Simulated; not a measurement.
A series of calculations on MgRh

### Vibrations

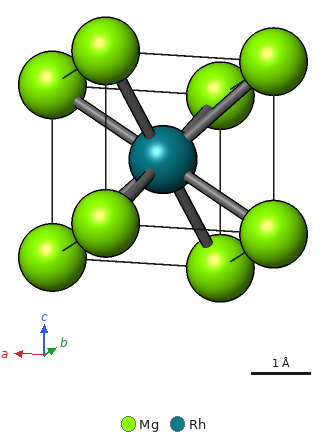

Normal modes of solid MgRh relaxed at 8 GPa, at the zone centre. The picture is a ball-and-stick view of the cell of the calculation, seen from a free direction.

These are results of an electronic-structure code, DFT LDA, scalar-relativistic, plane waves, PAW, not measurements.

Input file:
```yaml
crystal:
  lattice:
    - [2.9978542081, 0.0, 0.0]
    - [0.0, 2.9978542081, 0.0]
    - [0.0, 0.0, 2.9978542081]
  atoms:
    - { symbol: Mg, position: [0.0, 0.0, 0.0] }
    - { symbol: Rh, position: [0.5, 0.5, 0.5] }
basis:
  ecutwfc: 420
kpoints:
  mp_grid: { grid: [14, 14, 14] }
hamiltonian:
  xc: lda
scf:
  occupations: { method: fermi_dirac, width: 0.15 }
output:
  eigenvalues: true
phonons:
  method: dfpt
  eigenvectors: true
```

Run as
```bash
dft run input.yaml --threads 1 --pin off --max-ram 3072MiB --backend cpu --events-out ev --progress --plain --runs-dir out
```

The frequencies depend somewhat on the k-mesh and the smearing.

Question: Give the spectrum at this point.

Answer: The calculation's cell holds 2 atoms, so there are 3 optical modes, in 1 level. The optical modes span T₁u. No level is unstable.

```csv
level,symmetry,frequency (cm⁻¹),activity
1,T₁u,319,infrared-active
```

In this calculation the crystal has no gap, so free carriers would screen its infrared response.

The displacement patterns (one member of each degenerate set):

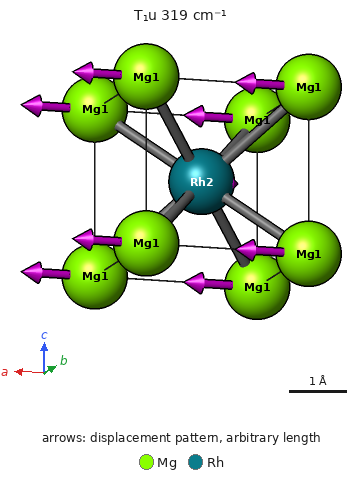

### Softest mode

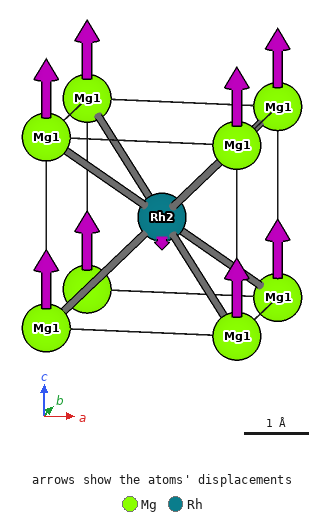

The lowest optical mode of a crystal of MgRh, space group Pm-3m (No. 221), at the zone centre. The purple arrows give the relative displacements of the atoms. A ball-and-stick model of the cell of the calculation, seen slightly off an axis.

Theory: DFT LDA, scalar-relativistic, plane waves, PAW. Settings: plane-wave cutoff 420 eV; k-point mesh 14 × 14 × 14; occupations fermi dirac; smearing width 0.15 eV; no spin polarisation.

The frequencies depend somewhat on the k-mesh and the smearing.

**Is this crystal at a minimum with respect to the drawn distortion?**

Yes: this softest mode has a real frequency, and so have all others here. That speaks for this wave vector alone: the rest of the zone isn't judged here. This is the T₁u mode (triply degenerate; one member of the set is drawn) at 293 cm⁻¹, the only optical level, infrared-active by symmetry. The Mg sublattice moves against the Rh sublattice, along c; the kinetic energy is shared as Mg 81 %, Rh 19 %. In this calculation the crystal has no gap, so free carriers would screen its infrared response.

### Softest mode

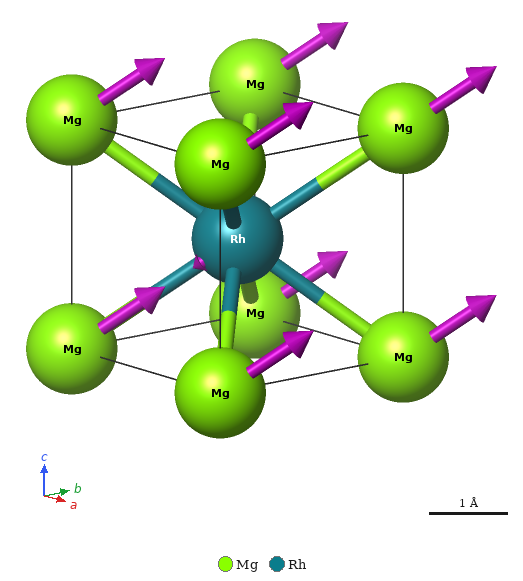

The lowest optical mode of crystalline MgRh at 0.98 times its rest volume, space group Pm-3m (No. 221), at the zone centre. Displacements are drawn as purple arrows; their common scale and sign are arbitrary. The picture is a ball-and-stick view of the cell of the calculation, seen from a free direction.

Level of theory: DFT LDA, scalar-relativistic, plane waves, PAW.

The input:
```yaml
crystal:
  lattice:
    - [3.0292361119, 0.0, 0.0]
    - [0.0, 3.0292361119, 0.0]
    - [0.0, 0.0, 3.0292361119]
  atoms:
    - { symbol: Mg, position: [0.0, 0.0, 0.0] }
    - { symbol: Rh, position: [0.5, 0.5, 0.5] }
basis:
  ecutwfc: 420
kpoints:
  mp_grid: { grid: [14, 14, 14] }
hamiltonian:
  xc: lda
scf:
  occupations: { method: fermi_dirac, width: 0.15 }
output:
  eigenvalues: true
phonons:
  method: dfpt
  eigenvectors: true
```

Launched with:
```bash
dft run input.yaml --threads 1 --pin off --max-ram 3072MiB --backend cpu --events-out ev --progress --plain --runs-dir out
```

The frequencies depend somewhat on the k-mesh and the smearing.

Is this crystal at a minimum with respect to the drawn distortion?

Yes: this softest mode has a real frequency, and so have all others here. That speaks for this wave vector alone: the rest of the zone isn't judged here. This is the T₁u mode (triply degenerate; one member of the set is drawn) at 303 cm⁻¹, the only optical level, infrared-active by symmetry. The Mg sublattice moves against the Rh sublattice, along [1 1 1]; the kinetic energy is shared as Mg 81 %, Rh 19 %. In this calculation the crystal has no gap, so free carriers would screen its infrared response.

Timing: 3 timed runs behind this (LDA phonon) took 30 to 37 s of wall time each, on one thread of Arm Neoverse V1 or Arm Neoverse V2. The hosts were shared, and the program was a development build.
